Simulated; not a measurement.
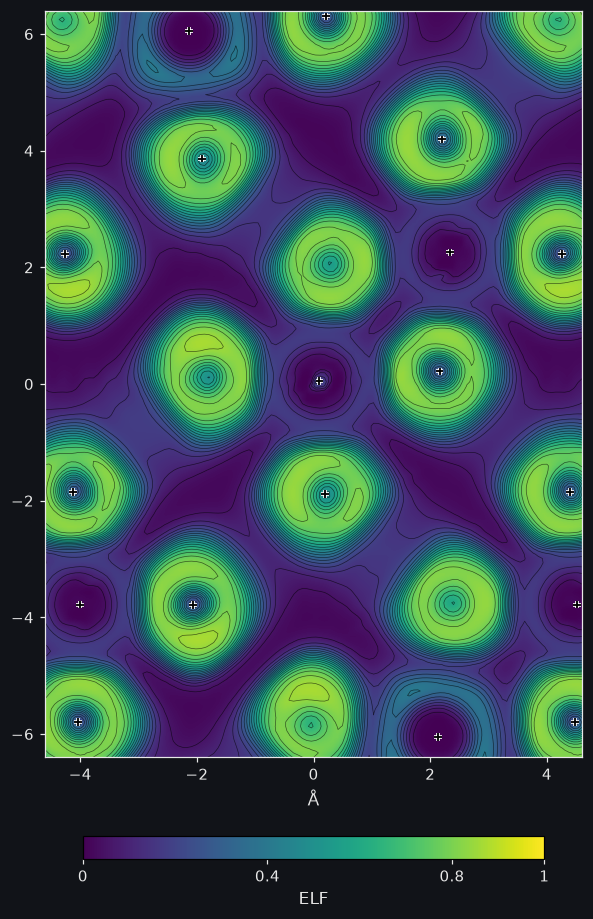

The electron localisation function on a plane through atoms (crosses mark nuclei in the plane).

Level of theory: DFT PBE, scalar-relativistic, plane waves, PAW.

Candidates:
A. Ti₁₀O₁₉ (cell charge +2, with a compensating background) (cell with a defect), a = 7.72 Å, b = 7.72 Å, c = 7.72 Å, α = 102.18°, β = 113.24°, γ = 113.24°. The program warned that a starting moment wasn't kept; spin-polarised, but the moments vanished.
B. In₂O₃, a = 5.58 Å, b = 5.58 Å, c = 14.76 Å, α = 90.00°, β = 90.00°, γ = 120.00°. Space group R-3c; a cell that goes back to a database of computed crystals (as listed there, or changed since), not necessarily the ambient phase.
C. Ga₁₅PbO₂₄ (cell with a defect), a = 7.64 Å, b = 7.76 Å, c = 8.52 Å, α = 72.52°, β = 75.43°, γ = 67.19°. The program warned that a starting moment wasn't kept; spin-polarised, but the moments vanished.

### Which system is this?

Candidate C: Ga₁₅PbO₂₄ on the (11̄0) plane of the calculation cell, which holds Pb, Ga and O. Pb–O (2.21 Å): the ELF peaks at about 0.80 in the valence shell of O, 0.6 Å from its nucleus, and drops to about 0.20 between the two atoms. Ga–O (1.93 Å): the ELF peaks at about 0.85 in the valence shell of O, 0.6 Å from its nucleus, and is about 0.35 at the midpoint.

Wall-clock times: PBE cell relaxation (10 atoms), 20 s; PBE relaxation (2 runs, 29 to 40 atoms), 2.9 to 3.2 min each. They ran on 8 threads of Arm Neoverse V1. Launch command: `dft run input.yaml --threads 8 --pin off --max-ram 16384MiB --backend cpu --events-out ev --progress --plain --runs-dir out`. This isn't a like-for-like benchmark. The hosts were shared, and the program was a development build.
